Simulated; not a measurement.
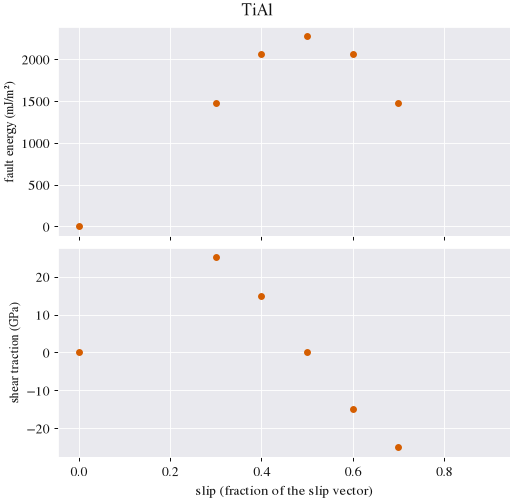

The plot gives the computed fault energy and shear traction against slip for TiAl, space group P4/mmm (No. 123).

The given structure:
```
CELL_PARAMETERS angstrom
-2.79516 0.00000 0.00000
0.00000 -2.79516 0.00000
0.00000 0.00000 12.11622
ATOMIC_POSITIONS crystal
Ti 0.00000 0.00000 0.91665
Ti 0.00000 0.00000 0.24998
Ti 0.00000 0.00000 0.58332
Al 0.50000 0.50000 0.08332
Al 0.50000 0.50000 0.41665
Al 0.50000 0.50000 0.74998
```

Calculation: rigid slide of a crystal across a plane by tilting cell vector c, one fault a cell, unrelaxed, by plane-wave density functional theory with PAW datasets, free energies less that of the undisturbed cell; scalar-relativistic. Level: PBEsol, no spin polarisation.

- wave cutoff: 420 eV
- k mesh: 21×21×5
- occupations: Gaussian
- smearing width: 0.15 eV
- k shift: (0, 0, 0) (mesh steps)
- start: relaxed
- height of the cut: 0 (fraction of cell vector c)
- slip vector: (1, 0) (multiples of cell vectors a and b)

The points at slip 0.6, 0.7, 0.8 and 0.9 follow from computed ones by symmetry.

The points at slip 0.1, 0.2, 0.8 and 0.9 are left out of the plot. What values does the calculation give there?

```json
{"slip (fraction of the slip vector)": "0.1", "fault energy (mJ/m²)": "206.5", "shear traction (GPa)": "14.41"}
{"slip (fraction of the slip vector)": "0.2", "fault energy (mJ/m²)": "764.3", "shear traction (GPa)": "24.36"}
{"slip (fraction of the slip vector)": "0.8", "fault energy (mJ/m²)": "764.3", "shear traction (GPa)": "-24.36"}
{"slip (fraction of the slip vector)": "0.9", "fault energy (mJ/m²)": "206.5", "shear traction (GPa)": "-14.41"}
```

Timing: 6 of the runs behind this (PBEsol single point; inputs of 6 atoms) needed 7.3 to 30 s of wall time each (median 29 s), on 2 threads of Intel Xeon 6975P-C (Granite Rapids). Launch command: `dft run input.yaml --threads 2 --pin off --max-ram 5120MiB --backend cpu --events-out ev --progress --plain --runs-dir out`. The hosts were shared, and the program was a development build.
